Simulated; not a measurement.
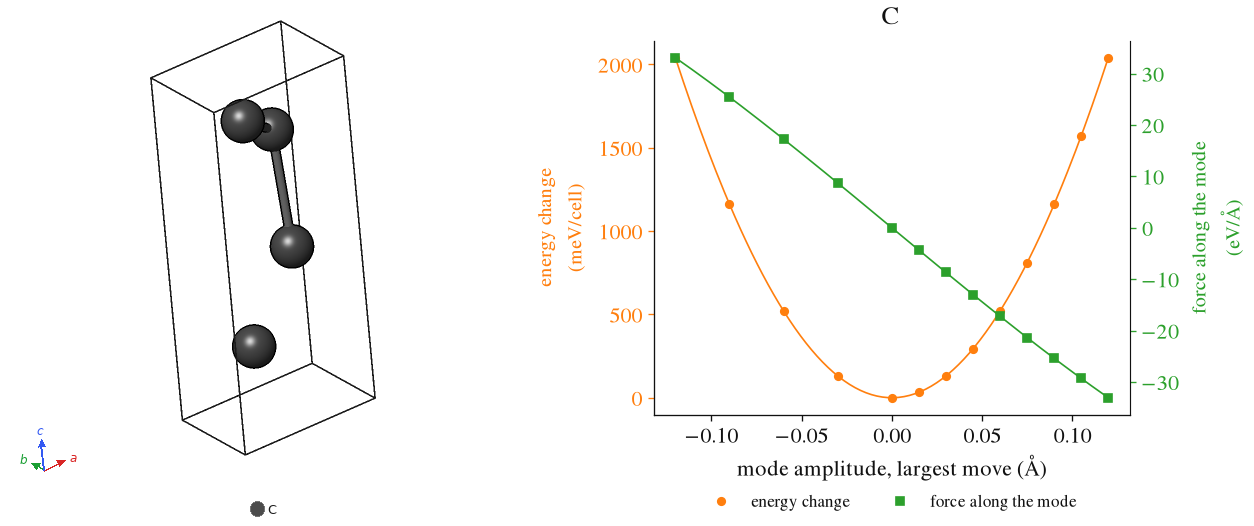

The figure shows the energy change and force along the mode against mode amplitude for C, space group Fd-3m (No. 227). The cell is drawn beside the plot.

The given structure:
```yaml
crystal:
  lattice:
    - [0.00000, -1.78014, -1.78014]
    - [-1.78014, 0.00000, -1.78014]
    - [1.78014, 1.78014, -3.56028]
  atoms:
    - { symbol: C, position: [0.75000, 0.75000, 0.75000] }
    - { symbol: C, position: [0.25000, 0.25000, 0.25000] }
    - { symbol: C, position: [0.37500, 0.37500, 0.87500] }
    - { symbol: C, position: [0.87500, 0.87500, 0.37500] }
```

Displacement pattern for amplitude 1 (x, y, z for each atom, in the order of the cell):
| atom | x | y | z |
| --- | --- | --- | --- |
| C1 | 0.58 | 0.58 | −0.58 |
| C2 | −0.58 | −0.58 | 0.58 |
| C3 | −0.58 | −0.58 | 0.58 |
| C4 | 0.58 | 0.58 | −0.58 |

How it was computed, with an electronic-structure code: a normal mode of the cell frozen into a crystal at growing amplitude, by plane-wave density functional theory with PAW datasets, free energies less that of the undisturbed cell; scalar-relativistic. Level: r2SCAN, no spin polarisation.

wave cutoff 500 eV; k mesh 12×12×10; occupations Gaussian; smearing width 0.05 eV; k shift (0, 0, 0) (mesh steps); start relaxed.

The points at mode amplitude −0.09, −0.03, 0.06 and 0.12 follow from computed ones by symmetry.

Is the given structure stable along this path?

Answer. Yes: the energy rises on both sides of the starting structure, which is therefore a minimum along this path.

How does the force along the mode vary with mode amplitude?

Answer. It falls from 33.1 eV/Å at mode amplitude −0.120 Å to −33.1 eV/Å at 0.120 Å, and changes sign near 0.000 Å.

What does the calculation give for the harmonic force constant k (E = k x²/2 near the start)?

Answer. 291 eV/Å².

Cost: 9 of the runs behind this (r2SCAN single point; inputs of 4 atoms) took 5.4 to 8.5 s of wall time each (median 6.5 s), on 2 threads of virtual AMD Turin (Zen 5). Launch command: `dft run input.yaml --threads 2 --pin off --max-ram 5120MiB --backend cpu --events-out ev --progress --plain --runs-dir out`. The hosts were shared, and the program was a development build.
